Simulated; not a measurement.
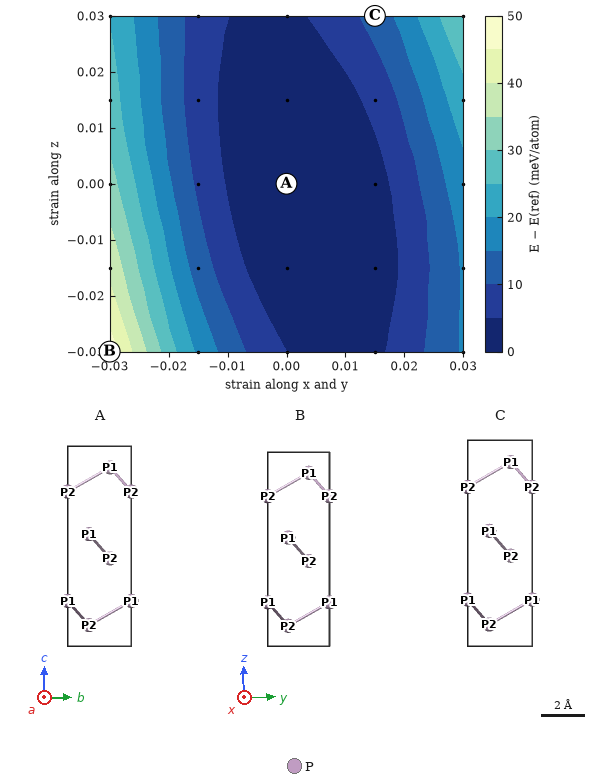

Solid P (R-3m): the cell is strained equally along x and y and separately along z, with the atoms kept at their fractional coordinates. x, y and z are the Cartesian axes of the input. The map is interpolated between the computed points (dots). The lettered frames are marked on it. Style: ball-and-stick. Shown: the conventional cell (3 times the calculation's cell), repeated 1 × 1 × 1 with one cell outlined, along the a axis. Lengths and directions refer to the drawn axes.

Theory: DFT r2SCAN, scalar-relativistic, plane waves, PAW. Set-up: plane-wave cutoff 500 eV; k-point mesh 18 × 18 × 18; occupations gaussian; smearing width 0.15 eV; no spin polarisation. Energies (free energies at the smearing named) are counted from the cell as listed in its source, which wasn't relaxed.

> Describe the energy landscape.

In pairs of (strain along x and y; strain along z): the lowest computed point lies at (0.000, 0.000) (0.0 meV/atom), the highest at (−0.030, −0.030) (47.6 meV/atom). The valley is tilted: raising the in-plane strain is made harder by raising the strain along z. Over the ranges scanned the energy rises more along the first axis, the in-plane strain. The pressure runs from −6.5 GPa at (0.030, 0.030) to 10.9 GPa at (−0.030, −0.030). The frames lie at A (0.000, 0.000): 0.0 meV/atom, B (−0.030, −0.030): 47.6 meV/atom, C (0.015, 0.030): 12.0 meV/atom.

The computed points:

Rows: strain along x and y; columns: strain along z; values in meV/atom.

|  | −0.030 | −0.015 | 0.000 | 0.015 | 0.030 |
| --- | --- | --- | --- | --- | --- |
| −0.030 | 47.6 | 38.6 | 31.9 | 27.3 | 24.7 |
| −0.015 | 19.1 | 12.9 | 9.2 | 7.5 | 8.0 |
| 0.000 | 5.0 | 1.2 | 0.0 | 1.1 | 4.1 |
| 0.015 | 4.1 | 2.3 | 3.2 | 6.5 | 12.0 |
| 0.030 | 15.6 | 15.5 | 18.1 | 23.0 | 30.2 |

Time and hardware: 22 of the runs behind this (r2SCAN single point; inputs of 2 atoms) needed 10 to 61 s of wall time each (median 11 s), on one thread of AMD EPYC (Zen 3) or Intel Xeon 6975P-C (Granite Rapids). Launch command: `dft run input.yaml --threads 1 --pin off --max-ram 2560MiB --backend cpu --events-out ev --progress --plain --runs-dir out`. The hosts were shared, and the program was a development build.
